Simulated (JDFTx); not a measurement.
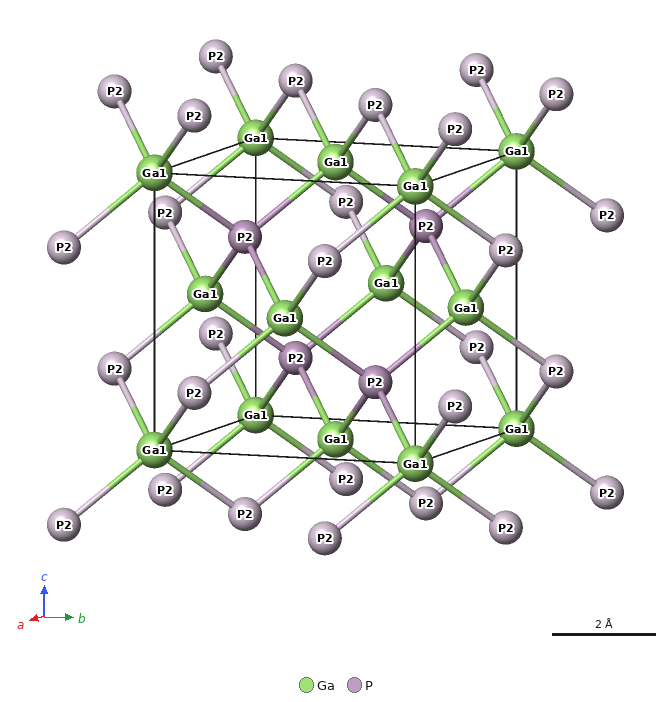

Figure 1. The structure (ball-and-stick view of the cell 4 times as large as that of the calculation, set on its symmetry axes, seen slightly off an axis; neighbours outside the cell are drawn fainter; atoms are numbered from 1 in the order of the input). An atom can appear more than once, as a periodic image.

## Run report: GaP, single-point calculation

System: GaP (F-43m, 2 atoms in the cell).
Method: Kohn-Sham DFT of a periodic cell, HSE06, PseudoDojo-SR-PBE-0.5-standard (JDFTx 1.7.0 (patched build)).

The structure derives from an entry of the Crystallography Open Database. The run did not end well.

**What the program printed**
```
*************** JDFTx 1.7.0 (patched build) ***************

Input parsed successfully to the following command list (including defaults):
[... the input with its defaults ...]

---------- Setting up symmetries ----------

Found 48 point-group symmetries of the bravais lattice
Found 24 space-group symmetries with basis
Applied RMS atom displacement 0 bohrs to make symmetries exact.

---------- Initializing the Grid ----------
R =
[            0      5.14998      5.14998  ]
[      5.14998            0      5.14998  ]
[      5.14998      5.14998            0  ]
unit cell volume = 273.178
G =
[  -0.610021   0.610021   0.610021  ]
[   0.610021  -0.610021   0.610021  ]
[   0.610021   0.610021  -0.610021  ]
Minimum fftbox size, Smin = [  60  60  60  ]
Chosen fftbox size, S = [  60  60  60  ]

---------- Initializing tighter grid for wavefunction operations ----------
R =
[            0      5.14998      5.14998  ]
[      5.14998            0      5.14998  ]
[      5.14998      5.14998            0  ]
unit cell volume = 273.178
G =
[  -0.610021   0.610021   0.610021  ]
[   0.610021  -0.610021   0.610021  ]
[   0.610021   0.610021  -0.610021  ]
Minimum fftbox size, Smin = [  44  44  44  ]
Chosen fftbox size, S = [  48  48  48  ]

---------- Exchange Correlation functional ----------
Initalized omega-PBE short-ranged GGA exchange.
Initalized PBE GGA exchange.
Initalized PBE GGA correlation.
Will include 0.25 x screened exact exchange with range-parameter 0.11

---------- Setting up pseudopotentials ----------
Width of ionic core gaussian charges (only for fluid interactions / plotting) set to 0

Reading pseudopotential file 'pseudo/Ga.upf':
  'Ga' pseudopotential, 'PBE' functional
  Generated using ONCVPSP code by D. R. Hamann
  13 valence electrons, 3 orbitals, 6 projectors, 1001 radial grid points, with lMax = 2
    3D    l: 2   occupation: 10.0   eigenvalue: -0.703915
    4S    l: 0   occupation:  2.0   eigenvalue: -0.328859
    4P    l: 1   occupation:  1.0   eigenvalue: -0.094784
  Core radius for overlap checks: 1.84 bohrs.

Reading pseudopotential file 'pseudo/P.upf':
  'P' pseudopotential, 'PBE' functional
  Generated using ONCVPSP code by D. R. Hamann
  5 valence electrons, 2 orbitals, 6 projectors, 1001 radial grid points, with lMax = 2
    3S    l: 0   occupation:  2.0   eigenvalue: -0.513364
    3P    l: 1   occupation:  3.0   eigenvalue: -0.202372
  Core radius for overlap checks: 1.66 bohrs.

Initialized 2 species with 2 total atoms.

Folded 1 k-points by 3x3x3 to 27 k-points.

---------- Setting up k-points, bands, fillings ----------
Adding inversion symmetry to k-mesh for non-inversion-symmetric unit cell.
Reduced to 4 k-points under symmetry.
Computing the number of bands and number of electrons
Calculating initial fillings.
nElectrons:  18.000000   nBands: 15   nStates: 4

----- Setting up reduced wavefunction bases (one per k-point) -----
average nbasis = 3300.556 , ideal nbasis = 3300.879

----- Initializing Supercell corresponding to k-point mesh -----
Lattice vector linear combinations in supercell:
[   3   0   0  ]
[   0   3   0  ]
[   0   0   3  ]
Supercell lattice vectors:
[  0  15.4499  15.4499  ]
[  15.4499  0  15.4499  ]
[  15.4499  15.4499  0  ]

--- Setting up screened exchange kernel (omega = 0.11) ---
Creating Wigner-Seitz truncated kernel on k-point supercell with sample count [  150 150 150 ]
Constructing Wigner-Seitz cell: 12 faces (12 quadrilaterals, 0 hexagons)
Gaussian width for range separation: 1.15113 bohrs.
FFT grid for long-range part: [ 150 150 150 ].
Planning fourier transform ... Done.
Computing truncated long-range part in real space ... Done.
Adding short-range part in reciprocal space ... Done.
Splitting supercell kernel to unit-cell with k-points ... Done.

---------- Setting up exact exchange ----------
Optimizing transforms to minimize k-point pairs ... done (1650 steps).
Reduced 729 k-pairs to 223 under symmetries.
Transforms per reduced k-pair: 1 min, 27 max, 13.9 mean.
Per-iteration cost relative to semi-local calculation ~ 300

---------- Setting up ewald sum ----------
Optimum gaussian width for ewald sums = 2.339030 bohr.
Real space sum over 1331 unit cells with max indices [  5  5  5  ]
Reciprocal space sum over 2197 terms with max indices [  6  6  6  ]

---------- Allocating electronic variables ----------
Initializing wave functions:  linear combination of atomic orbitals
Note: number of bands (15) exceeds available atomic orbitals (13)
Initializing semi-local functional for LCAO:
Initalized PBE GGA exchange.
Initalized PBE GGA correlation.
Ga pseudo-atom occupations:   s ( 2 )  p ( 1 )  d ( 10 )
P pseudo-atom occupations:   s ( 2 )  p ( 3 )
	FillingsUpdate:  mu: +0.338022029  nElectrons: 18.000000
LCAOMinimize: Iter:   0  F: -75.8650435965675172  |grad|_K:  7.115e-03  alpha:  1.000e+00
	FillingsUpdate:  mu: +0.324334777  nElectrons: 18.000000
LCAOMinimize: Iter:   1  F: -75.8768336630914320  |grad|_K:  1.909e-04  alpha:  4.932e-01  linmin: -3.089e-01  cgtest:  9.097e-01
LCAOMinimize: Encountered beta<0, resetting CG.
[... 4 lines of inner loops ...]
LCAOMinimize: Encountered beta<0, resetting CG.
	FillingsUpdate:  mu: +0.324028050  nElectrons: 18.000000
LCAOMinimize: Iter:   4  F: -75.8768430289964755  |grad|_K:  5.815e-08  alpha:  9.255e-01  linmin:  3.764e-04  cgtest: -3.137e-03
LCAOMinimize: Converged (|Delta F|<1.000000e-06 for 2 iters).

-------- Electronic minimization -----------
Will mix electronic density at each iteration.
Constructing ACE exchange operator ... done.

	FillingsUpdate:  mu: +0.324028050  nElectrons: 18.000000
	FillingsUpdate:  mu: +0.309505586  nElectrons: 18.000000
SCF: Cycle:  0   F: -72.734230902394998   dF: -5.907e-02   |Residual|: 1.172e-01   |deigs|: 1.305e-01
	FillingsUpdate:  mu: +0.309428264  nElectrons: 18.000000
SCF: Cycle:  1   F: -72.734043054494421   dF: +1.878e-04   |Residual|: 4.436e-02   |deigs|: 2.260e-02
	FillingsUpdate:  mu: +0.310551161  nElectrons: 18.000000
SCF: Cycle:  2   F: -72.732354720336915   dF: +1.688e-03   |Residual|: 1.115e-02   |deigs|: 5.534e-03
	FillingsUpdate:  mu: +0.311827035  nElectrons: 18.000000
SCF: Cycle:  3   F: -72.733331286302942   dF: -9.766e-04   |Residual|: 8.611e-03   |deigs|: 4.971e-03
	FillingsUpdate:  mu: +0.311923848  nElectrons: 18.000000
SCF: Cycle:  4   F: -72.733015321998579   dF: +3.160e-04   |Residual|: 1.173e-03   |deigs|: 1.580e-03
	FillingsUpdate:  mu: +0.312114649  nElectrons: 18.000000
SCF: Cycle:  5   F: -72.732914331265206   dF: +1.010e-04   |Residual|: 1.508e-03   |deigs|: 4.111e-04
	FillingsUpdate:  mu: +0.312179932  nElectrons: 18.000000
SCF: Cycle:  6   F: -72.732922531216644   dF: -8.200e-06   |Residual|: 9.033e-04   |deigs|: 2.590e-04
	FillingsUpdate:  mu: +0.312206668  nElectrons: 18.000000
SCF: Cycle:  7   F: -72.732957573893728   dF: -3.504e-05   |Residual|: 4.176e-05   |deigs|: 2.576e-04
	FillingsUpdate:  mu: +0.312207088  nElectrons: 18.000000
SCF: Cycle:  8   F: -72.732960248019197   dF: -2.674e-06   |Residual|: 4.243e-05   |deigs|: 2.252e-05
	FillingsUpdate:  mu: +0.312206839  nElectrons: 18.000000
SCF: Cycle:  9   F: -72.732961875203443   dF: -1.627e-06   |Residual|: 2.751e-05   |deigs|: 2.146e-05
	FillingsUpdate:  mu: +0.312206898  nElectrons: 18.000000
SCF: Cycle: 10   F: -72.732962450705429   dF: -5.755e-07   |Residual|: 2.812e-05   |deigs|: 1.514e-05
	FillingsUpdate:  mu: +0.312207206  nElectrons: 18.000000
SCF: Cycle: 11   F: -72.732960934695882   dF: +1.516e-06   |Residual|: 1.542e-05   |deigs|: 1.847e-05
	FillingsUpdate:  mu: +0.312207295  nElectrons: 18.000000
SCF: Cycle: 12   F: -72.732960871822300   dF: +6.287e-08   |Residual|: 1.399e-05   |deigs|: 1.213e-05
	FillingsUpdate:  mu: +0.312207335  nElectrons: 18.000000
SCF: Cycle: 13   F: -72.732961285624938   dF: -4.138e-07   |Residual|: 2.406e-06   |deigs|: 1.131e-05
	FillingsUpdate:  mu: +0.312207345  nElectrons: 18.000000
SCF: Cycle: 14   F: -72.732961393140471   dF: -1.075e-07   |Residual|: 2.916e-06   |deigs|: 9.743e-06
	FillingsUpdate:  mu: +0.312207447  nElectrons: 18.000000
SCF: Cycle: 15   F: -72.732961418767559   dF: -2.563e-08   |Residual|: 1.796e-06   |deigs|: 8.511e-06
	FillingsUpdate:  mu: +0.312207432  nElectrons: 18.000000
SCF: Cycle: 16   F: -72.732961350053984   dF: +6.871e-08   |Residual|: 1.203e-06   |deigs|: 8.264e-06
	FillingsUpdate:  mu: +0.312207481  nElectrons: 18.000000
SCF: Cycle: 17   F: -72.732961349020030   dF: +1.034e-09   |Residual|: 8.483e-07   |deigs|: 7.356e-06
	FillingsUpdate:  mu: +0.312207510  nElectrons: 18.000000
SCF: Cycle: 18   F: -72.732961455218387   dF: -1.062e-07   |Residual|: 9.844e-07   |deigs|: 6.965e-06
	FillingsUpdate:  mu: +0.312207521  nElectrons: 18.000000
SCF: Cycle: 19   F: -72.732961455813438   dF: -5.951e-10   |Residual|: 9.254e-07   |deigs|: 6.190e-06
	FillingsUpdate:  mu: +0.312207515  nElectrons: 18.000000
SCF: Cycle: 20   F: -72.732961442712480   dF: +1.310e-08   |Residual|: 7.727e-07   |deigs|: 5.954e-06
	FillingsUpdate:  mu: +0.312207510  nElectrons: 18.000000
SCF: Cycle: 21   F: -72.732961441498801   dF: +1.214e-09   |Residual|: 7.113e-07   |deigs|: 5.580e-06
	FillingsUpdate:  mu: +0.312207510  nElectrons: 18.000000
SCF: Cycle: 22   F: -72.732961412880485   dF: +2.862e-08   |Residual|: 2.201e-07   |deigs|: 5.547e-06
	FillingsUpdate:  mu: +0.312207522  nElectrons: 18.000000
SCF: Cycle: 23   F: -72.732961401587261   dF: +1.129e-08   |Residual|: 2.384e-07   |deigs|: 5.190e-06
	FillingsUpdate:  mu: +0.312207517  nElectrons: 18.000000
SCF: Cycle: 24   F: -72.732961400839926   dF: +7.473e-10   |Residual|: 2.380e-07   |deigs|: 4.759e-06
	FillingsUpdate:  mu: +0.312207518  nElectrons: 18.000000
SCF: Cycle: 25   F: -72.732961408113823   dF: -7.274e-09   |Residual|: 6.190e-08   |deigs|: 4.595e-06
	FillingsUpdate:  mu: +0.312207518  nElectrons: 18.000000
SCF: Cycle: 26   F: -72.732961409255125   dF: -1.141e-09   |Residual|: 7.655e-08   |deigs|: 4.380e-06
SCF: Converged (|Delta E|<1.000000e-07 for 2 iters).

	FillingsUpdate:  mu: +0.312207518  nElectrons: 18.000000
VxxLoop: Iter:  0   F: -72.732961409255125   dF: -5.780e-02
Constructing ACE exchange operator ... done.

	FillingsUpdate:  mu: +0.310677718  nElectrons: 18.000000
SCF: Cycle:  0   F: -72.733110592171585   dF: -1.492e-04   |Residual|: 1.234e-02   |deigs|: 8.571e-03
	FillingsUpdate:  mu: +0.310676391  nElectrons: 18.000000
SCF: Cycle:  1   F: -72.733144084964081   dF: -3.349e-05   |Residual|: 1.277e-02   |deigs|: 1.088e-05
	FillingsUpdate:  mu: +0.310676174  nElectrons: 18.000000
[... 31 further cycles ...]
SCF: Cycle: 33   F: -72.732966194067302   dF: -9.720e-09   |Residual|: 1.025e-07   |deigs|: 8.380e-08
	FillingsUpdate:  mu: +0.311137244  nElectrons: 18.000000
SCF: Cycle: 34   F: -72.732966197799854   dF: -3.733e-09   |Residual|: 1.719e-07   |deigs|: 5.989e-08
SCF: Converged (|Delta E|<1.000000e-07 for 2 iters).

	FillingsUpdate:  mu: +0.311137244  nElectrons: 18.000000
VxxLoop: Iter:  1   F: -72.732966197799854   dF: -4.789e-06
Constructing ACE exchange operator ... done.

	FillingsUpdate:  mu: +0.311096806  nElectrons: 18.000000
SCF: Cycle:  0   F: -72.733091295451231   dF: -1.251e-04   |Residual|: 1.788e-03   |deigs|: 1.844e-04
	FillingsUpdate:  mu: +0.311096755  nElectrons: 18.000000
SCF: Cycle:  1   F: -72.733095018099135   dF: -3.723e-06   |Residual|: 1.807e-03   |deigs|: 1.078e-06
	FillingsUpdate:  mu: +0.311096734  nElectrons: 18.000000
[... 31 further cycles ...]
SCF: Cycle: 33   F: -72.733099790899558   dF: -2.734e-09   |Residual|: 5.399e-07   |deigs|: 1.089e-08
	FillingsUpdate:  mu: +0.311156225  nElectrons: 18.000000
SCF: Cycle: 34   F: -72.733099791171128   dF: -2.716e-10   |Residual|: 5.887e-07   |deigs|: 4.983e-08
SCF: Converged (|Delta E|<1.000000e-07 for 2 iters).

	FillingsUpdate:  mu: +0.311156225  nElectrons: 18.000000
VxxLoop: Iter:  2   F: -72.733099791171128   dF: -1.336e-04
Constructing ACE exchange operator ... done.

	FillingsUpdate:  mu: +0.311154314  nElectrons: 18.000000
SCF: Cycle:  0   F: -72.733142852787992   dF: -4.306e-05   |Residual|: 3.007e-04   |deigs|: 2.809e-05
	FillingsUpdate:  mu: +0.311154355  nElectrons: 18.000000
SCF: Cycle:  1   F: -72.733143013813574   dF: -1.610e-07   |Residual|: 2.993e-04   |deigs|: 3.302e-07
	FillingsUpdate:  mu: +0.311154355  nElectrons: 18.000000
[... 6 further cycles ...]
SCF: Cycle:  8   F: -72.733144567523752   dF: -3.549e-08   |Residual|: 3.139e-04   |deigs|: 8.510e-08
	FillingsUpdate:  mu: +0.311154343  nElectrons: 18.000000
SCF: Cycle:  9   F: -72.733144579010329   dF: -1.149e-08   |Residual|: 3.137e-04   |deigs|: 1.554e-07
SCF: Converged (|Delta E|<1.000000e-07 for 2 iters).

	FillingsUpdate:  mu: +0.311154343  nElectrons: 18.000000
VxxLoop: Iter:  3   F: -72.733144579010329   dF: -4.479e-05
Constructing ACE exchange operator ... done.

	FillingsUpdate:  mu: +0.311154317  nElectrons: 18.000000
SCF: Cycle:  0   F: -72.733159474840349   dF: -1.490e-05   |Residual|: 9.783e-05   |deigs|: 5.701e-06
	FillingsUpdate:  mu: +0.311158710  nElectrons: 18.000000
SCF: Cycle:  1   F: -72.733158723446422   dF: +7.514e-07   |Residual|: 9.264e-05   |deigs|: 1.808e-05
	FillingsUpdate:  mu: +0.311164063  nElectrons: 18.000000
[... 16 further cycles ...]
SCF: Cycle: 18   F: -72.733157404407521   dF: -3.936e-08   |Residual|: 6.424e-06   |deigs|: 8.017e-07
	FillingsUpdate:  mu: +0.311164677  nElectrons: 18.000000
SCF: Cycle: 19   F: -72.733157412162356   dF: -7.755e-09   |Residual|: 6.944e-06   |deigs|: 1.821e-07
SCF: Converged (|Delta E|<1.000000e-07 for 2 iters).

	FillingsUpdate:  mu: +0.311164677  nElectrons: 18.000000
VxxLoop: Iter:  4   F: -72.733157412162356   dF: -1.283e-05
Constructing ACE exchange operator ... done.

	FillingsUpdate:  mu: +0.311162237  nElectrons: 18.000000
SCF: Cycle:  0   F: -72.733157065972023   dF: +3.462e-07   |Residual|: 9.714e-06   |deigs|: 2.081e-06
	FillingsUpdate:  mu: +0.311163362  nElectrons: 18.000000
SCF: Cycle:  1   F: -72.733157216351202   dF: -1.504e-07   |Residual|: 4.084e-06   |deigs|: 1.901e-06
	FillingsUpdate:  mu: +0.311162870  nElectrons: 18.000000
[... 7 further cycles ...]
SCF: Cycle:  9   F: -72.733156819580884   dF: -3.456e-08   |Residual|: 1.401e-06   |deigs|: 3.981e-07
	FillingsUpdate:  mu: +0.311163966  nElectrons: 18.000000
SCF: Cycle: 10   F: -72.733156836403609   dF: -1.682e-08   |Residual|: 5.163e-07   |deigs|: 1.325e-07
SCF: Converged (|Delta E|<1.000000e-07 for 2 iters).

	FillingsUpdate:  mu: +0.311163966  nElectrons: 18.000000
VxxLoop: Iter:  5   F: -72.733156836403609   dF: +5.758e-07
Constructing ACE exchange operator ... done.

	FillingsUpdate:  mu: +0.311163803  nElectrons: 18.000000
SCF: Cycle:  0   F: -72.733157305598283   dF: -4.692e-07   |Residual|: 1.018e-06   |deigs|: 1.071e-06
	FillingsUpdate:  mu: +0.311163859  nElectrons: 18.000000
SCF: Cycle:  1   F: -72.733157311830169   dF: -6.232e-09   |Residual|: 2.128e-07   |deigs|: 3.337e-07
	FillingsUpdate:  mu: +0.311163809  nElectrons: 18.000000
SCF: Cycle:  2   F: -72.733157324151989   dF: -1.232e-08   |Residual|: 2.619e-07   |deigs|: 1.531e-07
SCF: Converged (|Delta E|<1.000000e-07 for 2 iters).

	FillingsUpdate:  mu: +0.311163809  nElectrons: 18.000000
VxxLoop: Iter:  6   F: -72.733157324151989   dF: -4.877e-07
Constructing ACE exchange operator ... done.

	FillingsUpdate:  mu: +0.311163825  nElectrons: 18.000000
SCF: Cycle:  0   F: -72.733157329873706   dF: -5.722e-09   |Residual|: 6.440e-08   |deigs|: 2.428e-07
	FillingsUpdate:  mu: +0.311163827  nElectrons: 18.000000
SCF: Cycle:  1   F: -72.733157328978578   dF: +8.951e-10   |Residual|: 5.336e-08   |deigs|: 1.407e-07
SCF: Converged (|Residual|<1.000000e-07 for 2 iters).

	FillingsUpdate:  mu: +0.311163827  nElectrons: 18.000000
VxxLoop: Iter:  7   F: -72.733157328978578   dF: -4.827e-09
Setting wave functions to eigenvectors of Hamiltonian
Converging empty states (this may take a while):
```

The run was set up as follows.

**The input**
```
include GaP.lattice
coords-type Lattice
include GaP.ionpos

ion-species pseudo/Ga.upf
ion-species pseudo/P.upf
elec-cutoff 40 320
elec-ex-corr hyb-HSE06
kpoint-folding 3 3 3
elec-smearing Fermi 0.0018374661
elec-n-bands 15
electronic-SCF nIterations 100 energyDiffThreshold 1e-07
electronic-minimize nIterations 30 energyDiffThreshold 1e-7
converge-empty-states yes
forces-output-coords Cartesian

dump-name run.$VAR
dump End Ecomponents EigStats BandEigs Kpoints Forces Stress ElecDensity Dtot KEdensity
```

**File GaP.lattice**
```
lattice \
    0.0000000000     5.1499761211     5.1499761211 \
    5.1499761211     0.0000000000     5.1499761211 \
    5.1499761211     5.1499761211     0.0000000000
```

**File GaP.ionpos**
```
ion Ga     0.0000000000     0.0000000000     0.0000000000 1
ion P      0.7500000000     0.7500000000     0.7500000000 1
```

Launched with:
```bash
jdftx -c 1 -i GaP.in -o GaP.out
```

**Outcome**

- outcome: stopped at the time limit
- space group (tolerance 0.01 Å): F-43m (216)
- electrons treated: 18
- Fermi energy: 8.467 eV
- hardware: 1 thread of Intel Xeon @ 2.50GHz (Skylake/Cascade Lake), 32 GiB of memory available, shared host
- wall time: 41 min
- peak memory: 0.32 GiB

**Diagnosis**

The run was cut off by its time limit, so the output is incomplete. Points of doubt noted for this run: coarse mesh.
